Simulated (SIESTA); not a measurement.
**YCu: 7 runs along one coordinate**

System: YCu (Pm-3m, 2 atoms in the cell).
Method: Kohn-Sham DFT of a periodic cell, PBE, PseudoDojo 0.4 standard, converted to PSML, no spin polarisation (SIESTA 5.4.2).

The 7 runs differ only in the geometry, by an even scaling of the cell at fixed fractional positions. The structure derives from a Materials Project entry.

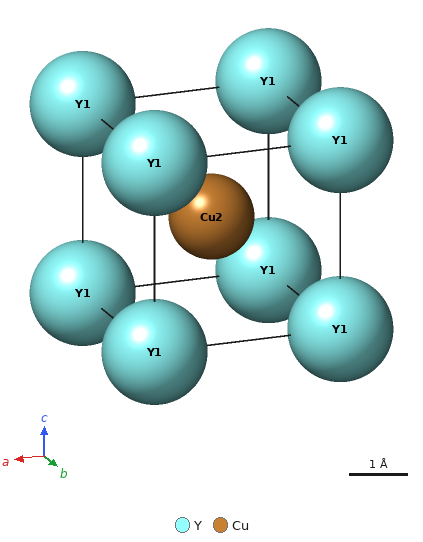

Figure 1. The structure of run 4 (spheres-only view of the cell of the calculation, seen at an oblique angle; atoms are numbered from 1 in the order of the input).

## Input of run 4
```
SystemName                      YCu
SystemLabel                     YCu
NumberOfSpecies                 2
NumberOfAtoms                   2
%block ChemicalSpeciesLabel
  1  39 Y
  2  29 Cu
%endblock ChemicalSpeciesLabel

LatticeConstant                 1.0 Ang
%block LatticeVectors
     3.4581153900     0.0000000000     0.0000000000
     0.0000000000     3.4581153900     0.0000000000
     0.0000000000     0.0000000000     3.4581153900
%endblock LatticeVectors
AtomicCoordinatesFormat         Ang
%block AtomicCoordinatesAndAtomicSpecies
     0.0000000000     0.0000000000     0.0000000000  1
     1.7290576950     1.7290576950     1.7290576950  2
%endblock AtomicCoordinatesAndAtomicSpecies

%block kgrid.MonkhorstPack
    8   0   0  0.0
    0   8   0  0.0
    0   0   8  0.0
%endblock kgrid.MonkhorstPack
XC.Functional                   GGA
XC.Authors                      PBE
PAO.BasisSize                   DZP
PAO.EnergyShift                 0.002 Ry
Mesh.Cutoff                     800 Ry
OccupationFunction              FD
ElectronicTemperature           0.05 eV
MaxSCFIterations                120
SCF.MustConverge                false
SCF.Mixer.Method                Pulay
SCF.Mixer.Weight                0.25
SCF.Mixer.History               8
SCF.DM.Tolerance                5.0e-05
SCF.H.Tolerance                 1.0e-03 eV
WriteForces                     true
Charge.Mulliken                 end
%block PAO.Basis
  Y 5
  n=4 0 1
    3.797
  n=5 0 2
    9.500 0.000
  n=4 1 1
    4.458
  n=5 1 1
    9.500
  n=4 2 2
    8.826 0.000
%endblock PAO.Basis
```

Command:
```bash
siesta YCu.fdf > YCu.out 2>&1
```

Run 2 differs from it as follows:
```diff
-     3.4581153900     0.0000000000     0.0000000000
-     0.0000000000     3.4581153900     0.0000000000
-     0.0000000000     0.0000000000     3.4581153900
+     3.4113783717     0.0000000000     0.0000000000
+     0.0000000000     3.4113783717     0.0000000000
+     0.0000000000     0.0000000000     3.4113783717
-     1.7290576950     1.7290576950     1.7290576950  2
+     1.7056891858     1.7056891858     1.7056891858  2
```

## Results, with one run withheld

| run | volume per atom (Å³) | free energy per atom, from the lowest run given (meV) | pressure (GPa) |
| --- | --- | --- | --- |
| 1 | 19.436 | 28.58 | 6.68 |
| 2 | 19.850 | ? | ? |
| 3 | 20.264 | 4.92 | 2.65 |
| 4 | 20.677 | 0.32 | 0.96 |
| 5 | 21.091 | 0.00 | −0.65 |
| 6 | 21.504 | 3.52 | −2.06 |
| 7 | 21.918 | 10.45 | −3.28 |

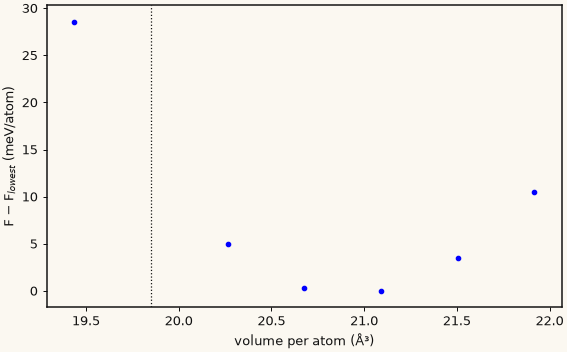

Figure 2. Free energy per atom of the runs given; the dotted line marks run 2.

Estimate the energy of run 2 from the others.

A cubic polynomial in V^(−2/3) (the Birch–Murnaghan form), fitted to the 6 runs given, misses them by at most 0.02 meV per atom. With x = V^(−2/3) − 0.13227 Å⁻², it reads F = −0.14423 + 720.78 x + 6.6163e+05 x² + 1.1992e+05 x³ (meV per atom). At run 2 it gives 14.15 meV per atom, and the run itself gives 14.13. The slope of the fit gives a pressure −dF/dV of 4.55 GPa there, and the run prints 4.54 GPa. The fit has its minimum at 20.917 Å³ per atom, where V d²F/dV² gives 78.1 GPa: the bulk modulus at this level, since symmetry fixes the shape and the positions.

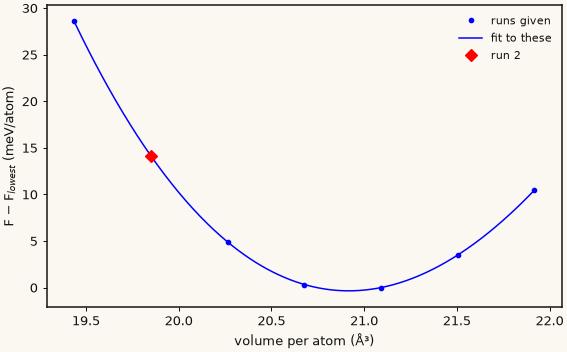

Figure 3. The fit and the withheld run.

## Some lines of the output (run 2)
```
[...]
outcell: Cell volume (Ang**3)        :     39.6999
stepf: Fermi-Dirac step function
siesta: Etot    =     -6131.907966
siesta: FreeEng =     -6131.973533
        iscf     Eharris(eV)        E_KS(eV)     FreeEng(eV)     dDmax    Ef(eV) dHmax(eV)
siesta: E_KS(eV) =            -6269.5621
siesta: E_KS - E_eggbox =     -6269.5621
siesta: Etot    =     -6269.562055
siesta: FreeEng =     -6269.575167
siesta:         Fermi =      -4.954150
siesta: Cell volume =         39.699924 Ang**3
    Orbital volume contribution        =           3.286310 eV
```

Notes: Points of doubt noted for this run: mulliken charges of long orbitals. With a small basis of atomic orbitals these values can differ much from converged plane-wave results.

Cost: 7 timed runs behind this (PBE single point; inputs of 2 atoms) took 2.4 to 2.8 min of wall time each (median 2.6 min), on one thread of Arm Neoverse V1. Launch command of the longest: `siesta < YCu.fdf > YCu.out 2>&1`. The hosts were shared, so the times are rough.
